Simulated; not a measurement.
# NaBe8O8 (charge +1): nudged elastic band (part 2 of 2)

Continued. System: NaBe8O8 (defect cell, 17 atoms in the cell, total charge +1). Method: DFT LDA, scalar-relativistic, plane waves, PAW, PAW set soft_1, no spin polarisation; cutoff 420 eV, 3×3×3 k-mesh, Gaussian smearing of 0.02 eV. The structure derives from a Materials Project entry. One setting was made poor on purpose. It belongs to a series of runs on one base structure; here: band between the two ends.

Geometry of the input (Å; fractional positions):
```
4.6086  0.0000  0.0000
0.0000  4.6086  0.0000
0.0000  0.0000  5.3705
Be 0.3474  0.6818  0.0146
Be 0.8422  0.8209  0.2427
Be 0.1562  0.1791  0.2427
Be 0.6510  0.3182  0.0145
O  0.2960  0.3278  0.0025
O  0.1982  0.8270  0.2427
O  0.8002  0.1730  0.2427
O  0.7024  0.6721  0.0025
Be 0.3474  0.6818  0.4709
Be 0.6575  0.8400  0.7428
Be 0.3409  0.1600  0.7427
Be 0.6510  0.3182  0.4709
O  0.2960  0.3278  0.4829
O  0.2936  0.8295  0.7427
O  0.7047  0.1705  0.7427
O  0.7024  0.6722  0.4829
Na 0.9992  0.5000  0.7427
```

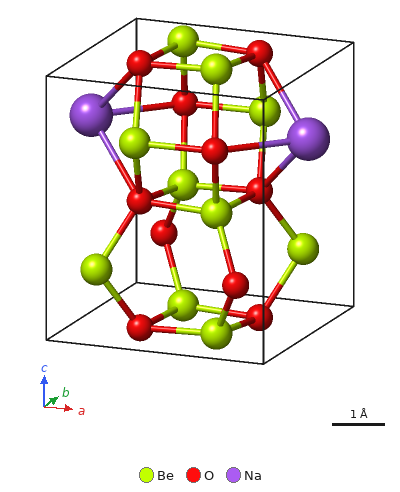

Fig. 1: The structure as given in the input (ball-and-stick view of the cell of the calculation, seen slightly off an axis). An atom can appear more than once, as a periodic image.

## Output, continued
```
--- Forces (eV/Å), atoms counted from 1 ---
[...]
  atom   1  Be    -0.09929903     0.04247083     0.01787452
  atom   2  Be    -0.04327362    -0.10013358    -0.01809353
  atom   3  Be     0.04320916     0.10019909    -0.01834058
  atom   4  Be     0.09933823    -0.04243532     0.01811482
  atom   5  O     -0.02976926     0.00700083     0.12635086
  atom   6  O     -0.00999154    -0.02776678    -0.12574155
  atom   7  O      0.00972843     0.02760917    -0.12557823
  atom   8  O      0.02971391    -0.00713230     0.12637089
  atom   9  Be    -0.29981677     0.07700664    -0.00514121
  atom  10  Be    -0.07590981    -0.29997219     0.00590103
  atom  11  Be     0.07598321     0.29934624     0.00624679
  atom  12  Be     0.30049913    -0.07664625    -0.00565515
  atom  13  O     -0.39418335     0.03661151    -0.05834991
  atom  14  O     -0.03447695    -0.39494315     0.05691948
  atom  15  O      0.03450224     0.39551174     0.05700805
  atom  16  O      0.39385297    -0.03667790    -0.05820258
  atom  17  Na    -0.00010703    -0.00004892     0.00025017
  max |Σ_I F_I| component: 6.61e-5 eV/Å
--- Band table (eV; the first three rows and the last of 14) ---
  k-point 0: bands = ["-41.5240", "-14.4128", "-14.4127", "-14.1590", "-12.3477", "-10.8349", "-10.8135", "-10.4937", "-10.4935", "-10.0867", "-10.0101", "-10.0098", "0.1012", "0.1729", "0.4980", "0.6600", "1.8990", "1.8991", "2.0637", "2.4568", "2.4569", "2.7711", "3.0259", "3.1042", "3.6838", "3.6840", "3.8310", "4.4290", "4.4530", "4.4534", "4.9337", "4.9338", "5.5788", "5.9556", "6.2151", "6.2153", "13.4703", "15.4624", "16.6060", "16.9394", "16.9401", "17.0556", "17.2663", "17.3996", "18.1657", "18.3792", "18.6127", "18.6130", "19.2286", "19.2888", "20.1533", "20.6516", "20.8398"]
  k-point 1: bands = ["-41.5240", "-14.4112", "-14.4111", "-14.1707", "-12.1072", "-11.5018", "-10.4695", "-10.4626", "-10.4623", "-10.0537", "-10.0534", "-9.9867", "-0.1253", "0.0345", "0.5183", "1.3759", "2.1086", "2.2528", "2.2530", "2.3086", "2.6705", "2.6708", "2.9431", "3.2153", "3.2158", "3.3914", "4.1008", "4.1009", "4.1349", "4.6340", "4.9080", "5.1553", "5.1555", "5.6473", "6.1170", "6.1173", "14.2401", "15.4609", "15.6869", "16.6726", "17.2973", "17.2980", "17.3848", "17.8763", "18.2171", "18.5907", "18.9714", "19.3851", "19.3855", "19.8157", "20.3027", "20.5524", "20.5528"]
  k-point 2: bands = ["-41.5240", "-14.4603", "-14.4069", "-14.1559", "-11.9709", "-11.1612", "-10.7477", "-10.5679", "-10.4391", "-10.2407", "-10.1406", "-9.9504", "0.3433", "0.6000", "0.7497", "1.2016", "1.3913", "1.5380", "1.6213", "2.3670", "2.5188", "2.8599", "3.1996", "3.4911", "3.6137", "4.0702", "4.1575", "4.3377", "4.5006", "4.6949", "4.7408", "4.9590", "5.3671", "5.4725", "5.7637", "6.1134", "14.4874", "14.7486", "15.6282", "16.1335", "16.3859", "16.8981", "17.0490", "17.3022", "17.5009", "17.7991", "18.2327", "19.2733", "19.7459", "19.8617", "20.3137", "20.7762", "21.0979"]
  k-point 13: bands = ["-41.5239", "-14.4433", "-14.4352", "-14.1615", "-11.5238", "-11.1621", "-10.9858", "-10.6476", "-10.4430", "-10.4008", "-10.2753", "-9.9669", "0.5212", "0.9339", "1.1831", "1.3318", "1.5385", "1.8494", "1.9566", "2.4195", "2.8994", "2.9720", "3.1745", "3.3190", "3.4553", "3.6969", "3.9263", "4.0213", "4.3275", "4.5727", "4.6505", "4.8938", "5.0584", "5.2847", "5.6770", "5.8632", "14.5866", "14.9620", "15.0164", "15.5308", "15.6647", "16.1409", "16.9549", "17.1142", "18.3123", "18.4471", "19.0342", "19.3627", "19.7652", "20.0786", "20.2574", "20.5931", "20.8227"]
this run last wrote the band of iteration 3 to [file]
--- NEB band (5 images, 3 band iterations, 84 SCF iterations) ---
  forward barrier  = 1.494938 eV
  backward barrier = 1.494984 eV
  lagrangian_above_aufbau_ev (what the smearing adds, to first order; not taken off the barriers): saddle image -0.000000 eV, end points -0.000000 and -0.000000 eV
  climbing image's point = of an order that was not read
  energies are F+E_penalty+E_count in eV, relative to image 0
  image     s (Å)  Δ vs image 0  max|band force component| (eV/Å)
      0    0.0000      0.000000                                 —
      1    0.6058      0.861910                          2.876e-1
  *   2    1.2113      1.494938                          3.955e-1
      3    1.8168      0.862238                          2.850e-1
      4    2.4227     -0.000046                                 —
  climbing-image geometry (image 2):
  cell:  # Å, volume = 114.0664 Å³
    - [4.608645, 0.0, 0.0]
    - [0.0, 4.608645, 0.0]
    - [0.0, 0.0, 5.370458]
  atoms:
    - { symbol: Be, position: [0.3323028004829825, 0.6659030632113538, 0.002557932613432758] }
    - { symbol: Be, position: [0.8334195974684291, 0.8324348854131159, 0.2331804181057838] }
    - { symbol: Be, position: [0.16576453313105916, 0.16700367023030566, 0.23318173565655406] }
    - { symbol: Be, position: [0.6668833186244598, 0.33353633599292637, 0.0025556200852215475] }
    - { symbol: O, position: [0.30457444631712655, 0.3165766334235736, -0.00437146829691024] }
    - { symbol: O, position: [0.18276192919149117, 0.8046882730190786, 0.2401112257848929] }
    - { symbol: O, position: [0.8164235329714096, 0.19475274726965902, 0.2401120673224964] }
    - { symbol: O, position: [0.6946116832993335, 0.6828641600782923, -0.004372937081314434] }
    - { symbol: Be, position: [0.3609355094653726, 0.7618818014797798, 0.47942000124765516] }
    - { symbol: Be, position: [0.737403221362985, 0.861054052316193, 0.7563215366569934] }
    - { symbol: Be, position: [0.26178756072968185, 0.1383863084830093, 0.7563221441227691] }
    - { symbol: Be, position: [0.6382460115555408, 0.23757154565343794, 0.47942271733665404] }
    - { symbol: O, position: [0.31882699835577394, 0.2578683271605357, 0.48413295433190295] }
    - { symbol: O, position: [0.24141993479202165, 0.8189702336774356, 0.7516182386594482] }
    - { symbol: O, position: [0.757761854144237, 0.18046674450966368, 0.7516160983415913] }
    - { symbol: O, position: [0.6803577011153714, 0.7415595126898576, 0.48413181631092755] }
    - { symbol: Na, position: [0.999596266992724, 0.49971810539178213, 0.6178820738019006] }
```

## The last band as extended XYZ (Å, eV, eV/Å)
```
17
Lattice="4.6086 0.0000 0.0000 0.0000 4.6086 0.0000 0.0000 0.0000 5.3705" Properties=species:S:1:pos:R:3:forces:R:3 image=0 energy=-6647.50844
Be    1.6011    3.1421    0.0782   -0.0045  -0.0091  -0.0164
Be    3.8814    3.7831    1.3036   -0.0057  -0.0120   0.0013
Be    0.7200    0.8253    1.3036    0.0043   0.0158   0.0006
Be    3.0002    1.4667    0.0780    0.0032   0.0043  -0.0122
O     1.3643    1.5108    0.0136    0.0038  -0.0022   0.0137
O     0.9136    3.8115    1.3036   -0.0027   0.0066  -0.0005
O     3.6876    0.7971    1.3036    0.0025  -0.0064  -0.0005
O     3.2370    3.0977    0.0136   -0.0034   0.0048   0.0147
Be    1.6011    3.1421    2.5291   -0.0040  -0.0092   0.0161
Be    3.0300    3.8711    3.9889    0.0039  -0.0052  -0.0015
Be    1.5713    0.7374    3.9888   -0.0053   0.0103  -0.0007
Be    3.0002    1.4666    2.5291    0.0036   0.0062   0.0131
O     1.3643    1.5108    2.5935    0.0023  -0.0032  -0.0132
O     1.3533    3.8229    3.9889   -0.0013   0.0059   0.0005
O     3.2479    0.7858    3.9888    0.0032  -0.0095   0.0007
O     3.2370    3.0977    2.5937   -0.0028   0.0047  -0.0152
Na    4.6049    2.3044    3.9888    0.0028  -0.0018  -0.0005
17
Lattice="4.6086 0.0000 0.0000 0.0000 4.6086 0.0000 0.0000 0.0000 5.3705" Properties=species:S:1:pos:R:3:forces:R:3 image=1 energy=-6646.64653
Be    1.5531    3.0929    0.0430   -0.0216   0.1127   0.0337
Be    3.8536    3.8173    1.2794    0.0681  -0.1182  -0.0112
Be    0.7495    0.7901    1.2795   -0.0681   0.1183  -0.0113
Be    3.0500    1.5144    0.0429    0.0218  -0.1126   0.0341
O     1.3742    1.4876   -0.0101   -0.1694   0.0295   0.0325
O     0.8729    3.7495    1.2991    0.0424   0.2137  -0.1072
O     3.7302    0.8578    1.2991   -0.0430  -0.2137  -0.1070
O     3.2289    3.1197   -0.0101    0.1694  -0.0295   0.0322
Be    1.6529    3.3078    2.5525   -0.2070  -0.6032  -0.0856
Be    3.2088    3.9340    4.0328   -0.6494  -0.2142  -0.0712
Be    1.3943    0.6734    4.0328    0.6493   0.2135  -0.0713
Be    2.9501    1.2995    2.5525    0.2078   0.6032  -0.0865
O     1.4316    1.3529    2.5914   -0.3991   0.4823  -0.1095
O     1.2425    3.8013    4.0197    0.3703  -0.0547  -0.0886
O     3.3606    0.8060    4.0197   -0.3702   0.0550  -0.0886
O     3.1714    3.2544    2.5913    0.3990  -0.4822  -0.1092
Na    4.6059    2.3037    3.6426   -0.0003   0.0000   0.8146
17
Lattice="4.6086 0.0000 0.0000 0.0000 4.6086 0.0000 0.0000 0.0000 5.3705" Properties=species:S:1:pos:R:3:forces:R:3 image=2 energy=-6646.01350
Be    1.5315    3.0689    0.0137   -0.0993   0.0425   0.0179
Be    3.8409    3.8364    1.2523   -0.0433  -0.1001  -0.0181
Be    0.7640    0.7697    1.2523    0.0432   0.1002  -0.0183
Be    3.0734    1.5372    0.0137    0.0993  -0.0424   0.0181
O     1.4037    1.4590   -0.0235   -0.0298   0.0070   0.1264
O     0.8423    3.7085    1.2895   -0.0100  -0.0278  -0.1257
O     3.7626    0.8975    1.2895    0.0097   0.0276  -0.1256
O     3.2012    3.1471   -0.0235    0.0297  -0.0071   0.1264
Be    1.6634    3.5112    2.5747   -0.2998   0.0770  -0.0051
Be    3.3984    3.9683    4.0618   -0.0759  -0.3000   0.0059
Be    1.2065    0.6378    4.0618    0.0760   0.2993   0.0062
Be    2.9414    1.0949    2.5747    0.3005  -0.0766  -0.0057
O     1.4694    1.1884    2.6000   -0.3942   0.0366  -0.0583
O     1.1126    3.7743    4.0365   -0.0345  -0.3949   0.0569
O     3.4923    0.8317    4.0365    0.0345   0.3955   0.0570
O     3.1355    3.4176    2.6000    0.3939  -0.0367  -0.0582
Na    4.6068    2.3030    3.3183   -0.0001   0.0000   0.0003
17
Lattice="4.6086 0.0000 0.0000 0.0000 4.6086 0.0000 0.0000 0.0000 5.3705" Properties=species:S:1:pos:R:3:forces:R:3 image=3 energy=-6646.64620
Be    1.5126    3.0547   -0.0134   -0.1176  -0.0697   0.0110
Be    3.8184    3.8584    1.2231   -0.1130  -0.0233  -0.0343
Be    0.7883    0.7464    1.2231    0.1130   0.0233  -0.0345
Be    3.0941    1.5501   -0.0134    0.1176   0.0697   0.0110
O     1.4450    1.4269   -0.0330    0.2101  -0.0477   0.1074
O     0.8151    3.6793    1.2761   -0.0302  -0.1678  -0.0307
O     3.7916    0.9255    1.2761    0.0302   0.1678  -0.0307
O     3.1617    3.1779   -0.0330   -0.2101   0.0477   0.1074
Be    1.6295    3.6992    2.6038   -0.2151   0.6503   0.0709
Be    3.6034    3.9582    4.0840    0.6041  -0.2070   0.0875
Be    1.0033    0.6466    4.0840   -0.6041   0.2067   0.0877
Be    2.9772    0.9057    2.6038    0.2152  -0.6501   0.0708
O     1.4965    1.0570    2.6168   -0.0509  -0.3688   0.0871
O     0.9498    3.7367    4.0452   -0.4807  -0.3966   0.1084
O     3.6569    0.8681    4.0452    0.4807   0.3969   0.1085
O     3.1102    3.5478    2.6168    0.0507   0.3687   0.0872
Na    4.6077    2.3024    2.9939    0.0000   0.0000  -0.8149
17
Lattice="4.6086 0.0000 0.0000 0.0000 4.6086 0.0000 0.0000 0.0000 5.3705" Properties=species:S:1:pos:R:3:forces:R:3 image=4 energy=-6647.50849
Be    1.4783    3.0257   -0.0375    0.0006  -0.0020   0.0000
Be    3.7710    3.9060    1.1884    0.0008  -0.0003   0.0001
Be    0.8375    0.6975    1.1884   -0.0008   0.0004   0.0002
Be    3.1302    1.5778   -0.0375   -0.0002   0.0019  -0.0001
O     1.5072    1.3846   -0.0375   -0.0012  -0.0006  -0.0003
O     0.7934    3.6700    1.2522   -0.0019   0.0046   0.0001
O     3.8150    0.9335    1.2522    0.0023  -0.0046  -0.0003
O     3.1012    3.2189   -0.0375    0.0009   0.0005  -0.0006
Be    1.5663    3.8767    2.6477   -0.0011  -0.0015  -0.0002
Be    3.7710    3.9060    4.1069    0.0004  -0.0003   0.0000
Be    0.8375    0.6976    4.1069   -0.0004   0.0006   0.0000
Be    3.0422    0.7268    2.6477    0.0011   0.0014   0.0000
O     1.5191    0.9455    2.6477   -0.0029  -0.0059   0.0001
O     0.7934    3.6700    4.0432   -0.0020   0.0044   0.0000
O     3.8150    0.9336    4.0432    0.0020  -0.0045   0.0003
O     3.0894    3.6580    2.6477    0.0026   0.0061   0.0003
Na    4.6086    2.3018    2.6476   -0.0001  -0.0001   0.0004
```

## Summary

- outcome: converged
- highest image above the start: 1.495 eV
- highest image above the end: 1.495 eV
- electrons treated: 72
- hardware: 1 thread of Arm Neoverse N1, 24 GiB of memory available, shared host
- wall time: 3.1 min
- peak memory: 0.43 GiB

## Notes

The program warns: the PAW datasets were made with another functional. A deliberately poor setting: loose force. The cell is charged and computed with a neutralising background, so its energy and pressure depend on the cell and aren't those of a real crystal. The order of the saddle point was not checked.
